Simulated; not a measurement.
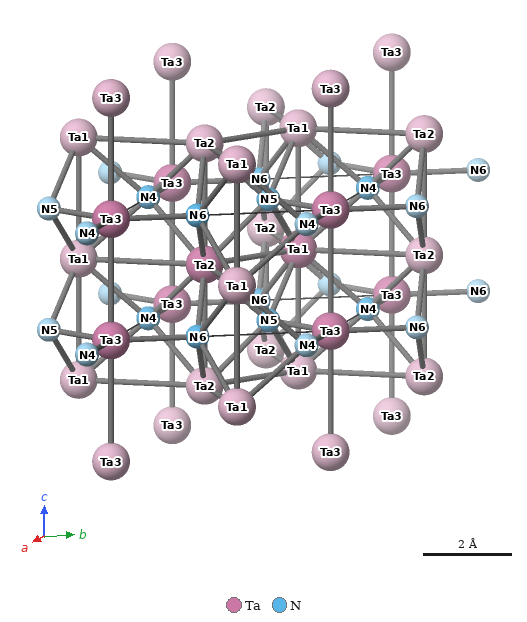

Fig. 1: The structure as given in the input (ball-and-stick view of the cell of the calculation, seen slightly off an axis; neighbours outside the cell are drawn fainter; atoms are numbered from 1 in the order of the input). An atom can appear more than once, as a periodic image. Near neighbours in the periodic cell (some may lie outside the picture): Ta has 6 N at 2.12 Å and 5 Ta at 2.81 to 2.99 Å; Ta has 3 N at 2.04 Å and 2 Ta at 2.81 Å; N has 5 Ta at 2.04 to 2.12 Å.

Geometry relaxation, with input and output: TaN

System: TaN (P-62m, 6 atoms in the cell).
Method: DFT PBEsol, scalar-relativistic, plane waves, PAW, no spin polarisation.

The structure derives from an entry of the Crystallography Open Database. It belongs to a series of runs on one base structure; here: strain along c alone, the other axes held, atoms relaxed: -3.0 %. Figures and captions count atoms from 1; the log counts them from 0 in places.

## Log
```
Warning: output.stress: scf.convergence.dr2_threshold = 6.4e-8 eV (the default of a walk held to its f_tol) is looser than the 6e-10 eV advised for a printed stress (1e-10 eV for each atom of the cell: 6). What an SCF threshold leaves in a stress goes as its square root, and in the free energy as the threshold itself, and one threshold admits the most on a small cell: of the crystals measured, under no hybrid functional and no lock of the moments, on runs that ended without the residual-converged pass, on stresses that held no estimate of that error, the worst erred by over 100 MPa in a component at 1e-7 eV an atom and by under 5 at 1e-10. Every solve of this run answers to scf.convergence.dr2_threshold, and the tensor of one is reported: a single SCF on the reported geometry and on this run's grids (its basis.xc_grid and basis.ecutrho_ratio typed), with scf.convergence.dr2_threshold at 6e-10 eV or tighter, prints it and tightens no other solve. Else set scf.convergence.dr2_threshold to 6e-10 eV or tighter. The threshold is an SCF's pass mark: one that does not reach it within its budget of iterations ends unconverged, or closes short of it on a stop that the run arms, and scf.convergence.dr2_threshold's page says what that costs each kind of run
Engine: dft, x86_64-unknown-linux-gnu
Pseudopotentials: kind: paw
Pseudopotential: Ta, paw, valence charge 13, recommended cutoff 420 eV (normal), Ta.paw
Pseudopotential: N, paw, valence charge 5, recommended cutoff 420 eV (normal), N.paw
Functional definition: PBEsol
  exchange = pbesol_x
  correlation = pbesol_c
Crystal: 6 atoms, lattice volume = 65.250 Å³
Basis set: ecut = 420 eV, 1275 PW (Γ), exchange–correlation on 72×72×40 points (8 copies of the dense FFT grid, shifted against one another)
Bands: 33, of which v1, the nominal top of the filled ones, is band 27 counted from 1 (26 counted from 0)
Symmetry: 12 space group operations
Space group: P-62m (ITA 189), of the structure as read, at distance tolerance 4.0e-5 Å
k-points: 133 of 1728 (time reversal used)
Non-local potential: Ta, projectors of the file, l = 0: 3, l = 1: 2, l = 2: 2, l = 3: 1
Non-local potential: N, projectors of the file, l = 0: 2, l = 1: 2, l = 2: 1
PAW form: soft (Blöchl's): semilocal exchange-correlation on the pseudo side does not see the compensation charge
PAW frozen core: Ta, regenerated for the run's functional, and the local potential with it (the file was generated under x = pbe(κ = 0.804, μ = 0.2195149727645171), c = pbe(β = 0.06672455060314922))
PAW frozen core: N, regenerated for the run's functional, and the local potential with it (the file was generated under x = pbe(κ = 0.804, μ = 0.2195149727645171), c = pbe(β = 0.06672455060314922))
PAW one-centre angular grid: Ta, 590 points (default); XC on 64 Gauss nodes
PAW one-centre angular grid: N, 110 points (default); XC on 64 Gauss nodes
Initial density: superposition of atomic densities (neutral atoms: chi_scale 0, normalization atom), corrected by the library's trained network
Initial wavefunctions: pseudopotential atomic-orbital guess
Functional: x = pbesol(κ = 0.804, μ = 0.12345679012345678), c = pbesol(β = 0.046)
SCF iter   1: F=—  HF=-30562.869935 eV  |F-HF|=—  |Δ(HF+E_count)|=         —  Δρ=1.31e-2  dr2=9.94e-2  ethr=1.77e-3  ⟨swp⟩=5.7  Hψ=18207  notcnv=0
preconditioner: auto → Kerker (q_TF=auto, 2.644 Å⁻¹)  [metal: Δε(μ)=0.104 eV  Ē_g=9.807 eV  σ=0.100 eV  W_gap=0.50  n_scr=26 (ndim 8)  ℏωp=25.2 eV  f_vac=0.000  D(μ)=0.46/eV (n_scr^D=0)]
SCF iter   2: F=—  HF=-30562.850905 eV  |F-HF|=—  |Δ(HF+E_count)|=   1.90e-2  Δρ=5.21e-3  dr2=1.45e-2  ethr=1.84e-4  ⟨swp⟩=2.4  Hψ=6993  notcnv=0
SCF iter   3: F=—  HF=-30562.848664 eV  |F-HF|=—  |Δ(HF+E_count)|=   2.24e-3  Δρ=2.28e-3  dr2=3.30e-3  ethr=2.69e-5  ⟨swp⟩=1.4  Hψ=4709  notcnv=0
SCF iter   4: F=—  HF=-30562.847862 eV  |F-HF|=—  |Δ(HF+E_count)|=   8.02e-4  Δρ=3.93e-4  dr2=6.82e-5  ethr=6.11e-6  ⟨swp⟩=2.0  Hψ=5757  notcnv=0
SCF iter   5: F=—  HF=-30562.847905 eV  |F-HF|=—  |Δ(HF+E_count)|=   4.31e-5  Δρ=5.45e-5  dr2=1.23e-6  ethr=1.26e-7  ⟨swp⟩=2.1  Hψ=6197  notcnv=0
SCF iter   6: F=-30562.847905 eV  HF=-30562.847905 eV  |F-HF|=4.63e-8  |Δ(HF+E_count)|=   1.06e-7  Δρ=1.14e-5  dr2=9.06e-8  ethr=2.27e-9  ⟨swp⟩=12.0  Hψ=33597  notcnv=0
SCF 1 converged in 6 iterations: F = -30562.847905 eV  dr2 = 9.06e-8
  greatest PAW one-centre occupation: 1.000 electrons in one spin orbital (limit 2), on the Ta atom at site 1 (counted from 0), in its partial waves of l = 0
relax step   1: F+E_penalty+E_count = -30562.84790511 eV  Δ(F+E_penalty+E_count) = +0.000e0 eV  max|allowed force component| = 3.234e-2 eV/Å  Δτ_max = 0.0000 Å  (6 SCF iters, dr2 threshold 1.60e-6 eV, accepted)
Initial density: handed on by an earlier stage of this run
Initial wavefunctions: those handed on with the density
iter 1 solved again at ethr=1.86e-8 eV; its pass at ethr=3.10e-3 eV (dr2=1.01e-5 eV) is discarded
SCF iter   1: F=—  HF=-30562.847933 eV  |F-HF|=—  |Δ(HF+E_count)|=         —  Δρ=1.44e-4  dr2=1.03e-5  ethr=1.86e-8  ⟨swp⟩=2.0  Hψ=13117  notcnv=0
preconditioner: auto → Kerker (q_TF=auto, 2.644 Å⁻¹)  [metal: Δε(μ)=0.084 eV  Ē_g=9.865 eV  σ=0.100 eV  W_gap=0.42  n_scr=26 (ndim 8)  ℏωp=25.2 eV  f_vac=0.000  D(μ)=0.46/eV (n_scr^D=0)]
SCF iter   2: F=—  HF=-30562.847981 eV  |F-HF|=—  |Δ(HF+E_count)|=   4.71e-5  Δρ=8.31e-5  dr2=3.60e-6  ethr=1.86e-8  ⟨swp⟩=1.0  Hψ=4192  notcnv=0
SCF iter   3: F=—  HF=-30562.847979 eV  |F-HF|=—  |Δ(HF+E_count)|=   1.19e-6  Δρ=1.95e-5  dr2=2.05e-7  ethr=6.66e-9  ⟨swp⟩=2.0  Hψ=5977  notcnv=0
SCF iter   4: F=-30562.847979 eV  HF=-30562.847979 eV  |F-HF|=4.77e-10  |Δ(HF+E_count)|=   4.90e-8  Δρ=5.24e-6  dr2=9.67e-9  ethr=1.21e-10  ⟨swp⟩=11.6  Hψ=28359  notcnv=0
SCF 2 converged in 4 iterations: F = -30562.847979 eV  dr2 = 9.67e-9
  greatest PAW one-centre occupation: 1.000 electrons in one spin orbital (limit 2), on the Ta atom at site 0 (counted from 0), in its partial waves of l = 0
relax step   2: F+E_penalty+E_count = -30562.84797939 eV  Δ(F+E_penalty+E_count) = -7.428e-5 eV  max|allowed force component| = 7.052e-3 eV/Å  Δτ_max = 0.0013 Å  (4 SCF iters, accepted)
```

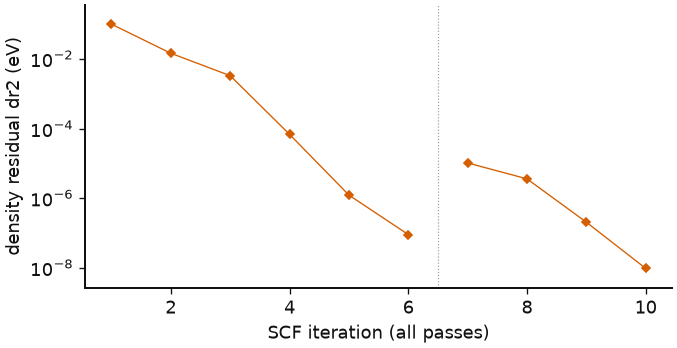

Fig. 2: Convergence of the self-consistent field: density residual dr2 against the SCF iteration. The dotted lines part the SCF passes of the relaxation: geometry steps, rejected trials and re-solves on a re-selected basis. The passes take 6 and 4 iterations.

```
SCF converged after 4 iterations
Free energy (F): -30562.847979 eV
Harris-Foulkes:  -30562.847979 eV  (|F-HF|=4.77e-10)
Internal energy: -30562.845665 eV  (E = F + TS)
E sigma→0 (E₀):  -30562.846822 eV
Entropy (-TS):   -0.002314 eV (-0.386 meV/atom)
Fermi energy:    20.623714 eV
--- Per-component energies (eV) ---
  E_band       = -178.714960
  E_kinetic    = 1506.615666
  E_local      = -1961.283795  (includes V_loc(G=0)·N_el)
  E_nonlocal   = 190.821345
  E_hartree    = 669.905087
  E_xc         = -835.627970
  E_vxc        = -847.483375  (∫ρ·V_xc dr)
  E_paw        = -25188.073471  (= ΣΔE_a)
  E_vpaw       = -407.194581  (= ΣTr[D̂ρ^β])
  E_aug_tail   = 0.000821  (compensation charges beyond the density's cutoff)
  E_ewald      = -4945.928584
  E_core_change = 0.725236  (= ΣΔE_core)
  E_smearing   = -0.002314  (= −TS)
  E_closure    = -0.000000  (closes the sum)
  Σ components = -30562.847979   (vs F -30562.847979, Δ=0.00e0)
--- Forces (eV/Å), atoms counted from 1 ---
  atom   1  Ta     0.00000000    -0.00000000     0.00000000
  atom   2  Ta     0.00000000     0.00000000    -0.00000000
  atom   3  Ta    -0.00000000     0.00000000    -0.00000000
  atom   4  N     -0.00705244     0.00000000     0.00000000
  atom   5  N      0.00352622     0.00610760     0.00000000
  atom   6  N      0.00352622    -0.00610760     0.00000000
  max |Σ_I F_I| component: 3.06e-16 eV/Å
--- Stress (GPa, compression-positive) ---
        5.812899       0.000000       0.000000
        0.000000       5.812899      -0.000000
        0.000000      -0.000000      23.311837
  P = ⅓ Tr σ = 11.6459 GPa (116.459 kbar)
--- Band table (eV; the first three rows and the last of 133) ---
  k-point 0: bands = ["-48.7007", "-48.6516", "-48.0553", "-15.6234", "-15.6234", "-15.2433", "-15.2433", "-14.9312", "-14.8154", "-14.7647", "-14.7647", "-13.9743", "1.8754", "4.7351", "4.7351", "10.7565", "13.6412", "13.6412", "13.7234", "14.7813", "14.7813", "15.1764", "15.1764", "16.1545", "17.3303", "18.2464", "19.4490", "19.4490", "21.4182", "21.4182", "21.9497", "22.7332", "22.7332"]
  k-point 1: bands = ["-48.6960", "-48.6470", "-48.0512", "-15.6095", "-15.6095", "-15.2293", "-15.2293", "-15.0169", "-14.8925", "-14.7624", "-14.7624", "-14.0404", "2.0286", "4.6944", "4.6944", "11.0256", "13.5480", "13.5480", "13.8751", "14.5842", "14.5842", "15.2036", "15.2036", "15.8238", "17.4550", "18.6764", "19.1623", "19.1623", "21.7629", "21.7629", "22.0900", "22.7763", "22.7763"]
  k-point 2: bands = ["-48.6829", "-48.6344", "-48.0399", "-15.5714", "-15.5714", "-15.2452", "-15.1903", "-15.1903", "-15.0987", "-14.7572", "-14.7572", "-14.2178", "2.4550", "4.5784", "4.5784", "11.7769", "13.2032", "13.2032", "14.1030", "14.4618", "14.4618", "14.9665", "14.9665", "15.1009", "18.2142", "18.7963", "18.7963", "19.5930", "22.0519", "22.0519", "22.5069", "22.7073", "22.7073"]
  k-point 132: bands = ["-48.6060", "-48.6060", "-47.9937", "-16.0103", "-16.0103", "-15.4880", "-15.2093", "-15.2093", "-14.9531", "-14.8674", "-14.7442", "-14.7442", "3.7093", "4.5432", "4.5432", "12.0526", "12.0526", "12.9574", "12.9574", "13.2466", "13.3977", "13.4653", "16.3454", "16.3454", "17.7612", "17.7612", "18.9253", "23.1048", "23.1179", "23.1179", "23.1653", "23.1653", "24.4321"]
--- Relaxed structure (2 steps of the walk, 2 accepted, 0 SCFs on fresh bases) ---
  F+E_penalty+E_count = -30562.84797939 eV   max|allowed force component| = 7.052e-3 eV/Å
  atoms:
    - { symbol: Ta, position: [0.3333333333333333, 0.6666666666666666, 0.49999999999999994] }
    - { symbol: Ta, position: [0.6666666666666667, 0.33333333333333326, 0.49999999999999994] }
    - { symbol: Ta, position: [-2.9493773443755967e-21, 8.057848755313803e-21, 9.105620661535114e-36] }
    - { symbol: N, position: [0.3928087855885823, -6.362336825737256e-21, -4.609175908078275e-32] }
    - { symbol: N, position: [0.6071912144114177, 0.6071912144114175, -7.161582797139576e-21] }
    - { symbol: N, position: [-5.551115123125783e-17, 0.3928087855885823, 7.161582797185631e-21] }
```

## Trajectory as extended XYZ (Å, eV, eV/Å), 2 frames, from step=1 to step=2
```
6
Lattice="5.1789 0.0000 0.0000 -2.5895 4.4851 0.0000 0.0000 0.0000 2.8091" Properties=species:S:1:pos:R:3:forces:R:3 step=1 energy=-30562.84790
Ta    0.0000    2.9901    1.4046    0.0000   0.0000   0.0000
Ta    2.5895    1.4950    1.4046    0.0000   0.0000   0.0000
Ta    0.0000    0.0000    0.0000    0.0000   0.0000   0.0000
N     2.0356    0.0000    0.0000   -0.0323   0.0000   0.0000
N     1.5717    2.7222    0.0000    0.0162   0.0280   0.0000
N    -1.0178    1.7629    0.0000    0.0162  -0.0280   0.0000
6
Lattice="5.1789 0.0000 0.0000 -2.5895 4.4851 0.0000 0.0000 0.0000 2.8091" Properties=species:S:1:pos:R:3:forces:R:3 step=2 energy=-30562.84798
Ta    0.0000    2.9901    1.4046    0.0000   0.0000   0.0000
Ta    2.5895    1.4950    1.4046    0.0000   0.0000   0.0000
Ta    0.0000    0.0000    0.0000    0.0000   0.0000   0.0000
N     2.0343    0.0000    0.0000   -0.0071   0.0000   0.0000
N     1.5723    2.7233    0.0000    0.0035   0.0061   0.0000
N    -1.0172    1.7618    0.0000    0.0035  -0.0061   0.0000
```

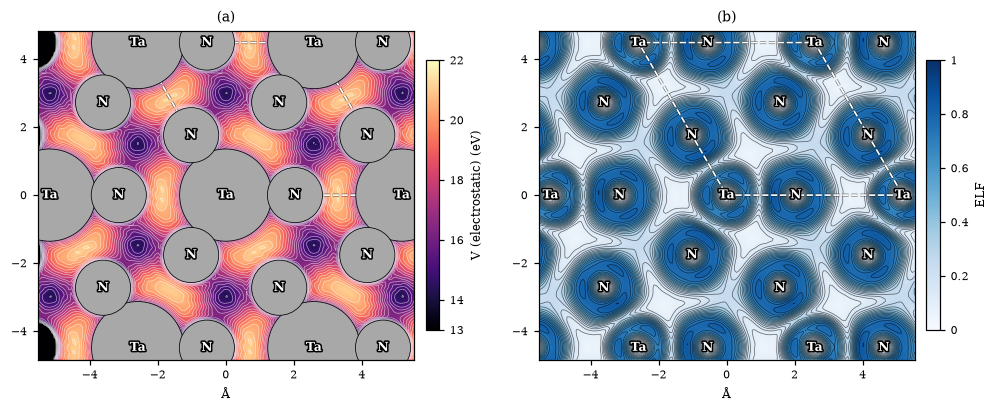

Fig. 3: (a) electrostatic potential (local pseudopotential plus Hartree) felt by an electron; (b) ELF on the (001) plane of the conventional cell. Grey discs, where drawn, cover atomic cores. Atoms in the plane: Ta and N. Ta–N (2.03 Å): the ELF is about 0.30 at the midpoint (no shared pair; the contact is polar). The strong features right at Ta lie inside the PAW spheres (semicore, d or f shells) and say nothing about bonding. Outside the cores the potential energy rises away from the atoms and is highest about 1.3 Å from the nearest atoms; outside the discs it spans about 8 eV, and its zero is arbitrary. In a PAW calculation such maps are meaningful between the atoms, not at the nuclei.

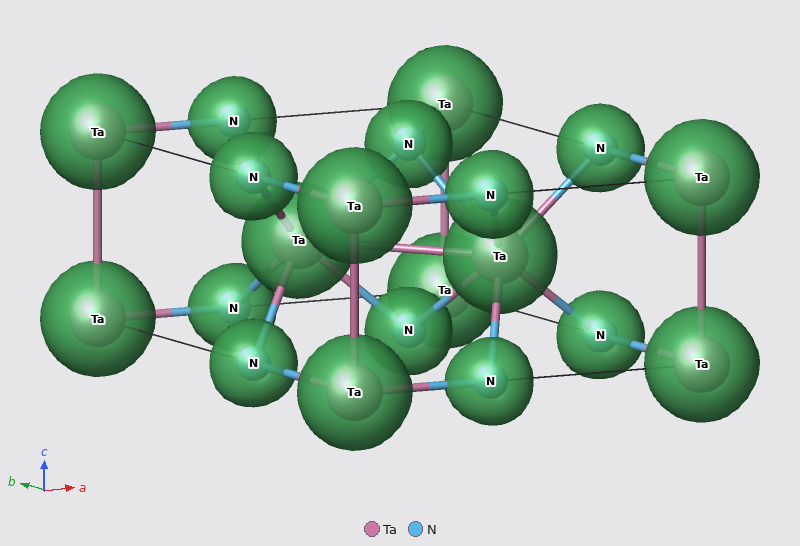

Fig. 4: Isosurface of the valence pseudo-density at 1.5 e/Å³ (green), seen at an oblique angle. Sticks mark near contacts. The outline is the cell set on symmetry axes. At this value the density breaks into separate islands; it holds about 55 % of the electrons treated as valence (semicore included). It is pinched off along the Ta–N (2.03 Å), Ta–Ta (2.81 Å), Ta–N (2.13 Å) and Ta–Ta (2.99 Å) contacts. On the grid the lowest density along these lines, outside the cores, is 0.85 e/Å³ (Ta–N, 2.03 Å), 0.34 e/Å³ (Ta–Ta, 2.81 Å), 0.68 e/Å³ (Ta–N, 2.13 Å) and 0.28 e/Å³ (Ta–Ta, 2.99 Å).

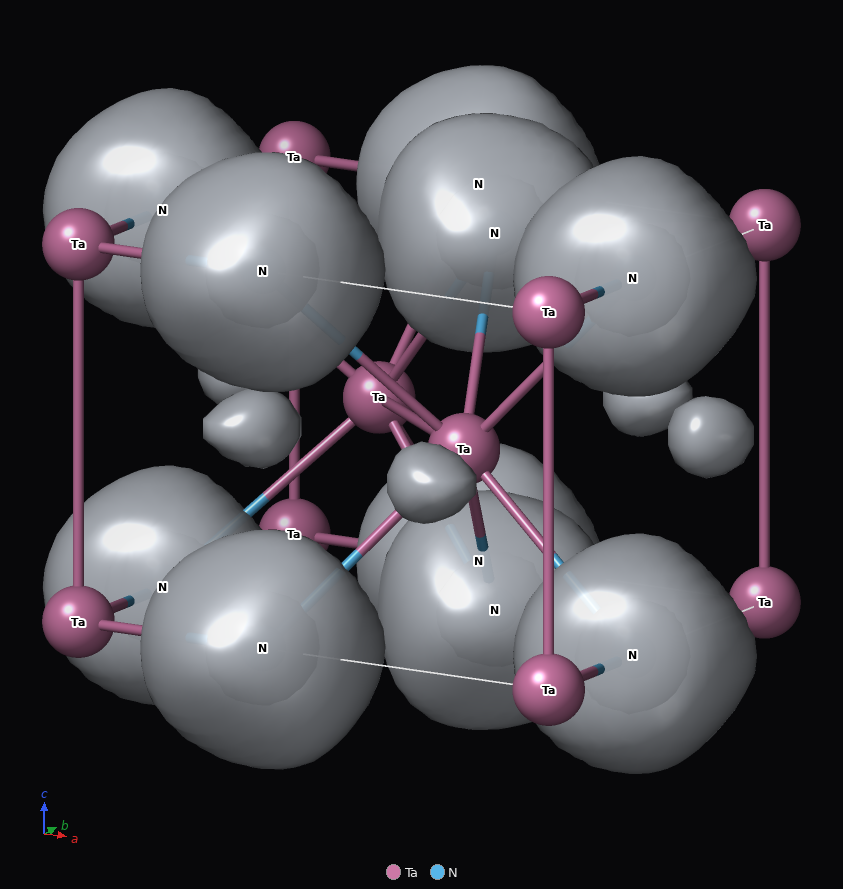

Fig. 5: Isosurface of the electron localisation function at 0.65 (grey), seen slightly off an axis. Core shells and regions of very low density are left out. Sticks mark near contacts. The outline is the cell set on symmetry axes. Values along some short contacts: Ta–N (2.03 Å): the ELF is about 0.30 at the midpoint; a polar contact without a shared pair, in a metal. Ta–Ta (2.81 Å): the ELF is about 0.25 at the midpoint (no shared electron pair).

This output came from the following input.

## Input file
```yaml
crystal:
  lattice:
    - [5.1789208687, 0.0, 0.0]
    - [-2.5894604343, 4.4850770365, 0.0]
    - [0.0, 0.0, 2.80911736]
  atoms:
    - { symbol: Ta, position: [0.3333333333, 0.6666666667, 0.5] }
    - { symbol: Ta, position: [0.6666666667, 0.3333333333, 0.5] }
    - { symbol: Ta, position: [0.0, 0.0, 0.0] }
    - { symbol: "N", position: [0.3930511953, 0.0, 0.0] }
    - { symbol: "N", position: [0.6069488047, 0.6069488047, 0.0] }
    - { symbol: "N", position: [0.0, 0.3930511953, 0.0] }
basis:
  ecutwfc: 420
kpoints:
  mp_grid: { grid: [12, 12, 12] }
hamiltonian:
  xc: pbesol
scf:
  occupations: { method: gaussian, width: 0.1 }
output:
  forces: true
  stress: true
  eigenvalues: true
  write_density: true
  write_potential: true
  elf: true
  volumetric_format: npy
relax:
  adjacent_minimum: "off"
  f_tol: 0.008
  max_steps: 40
```

Launch command:
```bash
dft run input.yaml --threads 1 --pin off --max-ram 2560MiB --backend cpu --events-out ev --progress --plain --runs-dir out
```

## Results in brief

- outcome: converged
- space group (tolerance 0.01 Å): P-62m (189)
- electrons treated: 54
- free energy: −30562.8480 eV
- Fermi energy: 20.624 eV
- gap on the k-point mesh: none (metallic)
- pressure: 11.65 GPa
- final volume: 65.25 Å³
- largest force (length of the vector) at the end: 0.007 eV/Å
- final cell: a = 5.179 Å, b = 5.179 Å, c = 2.809 Å, α = 90.00°, β = 90.00°, γ = 120.00°
- hardware: 1 thread of Intel Xeon @ 2.50GHz (Skylake/Cascade Lake), 189 GiB of memory available, shared host
- wall time: 97 s
- peak memory: 0.52 GiB

Warnings of the run: the SCF threshold is looser than advised for the printed stress. Spin–orbit coupling is left out, which matters for Ta.
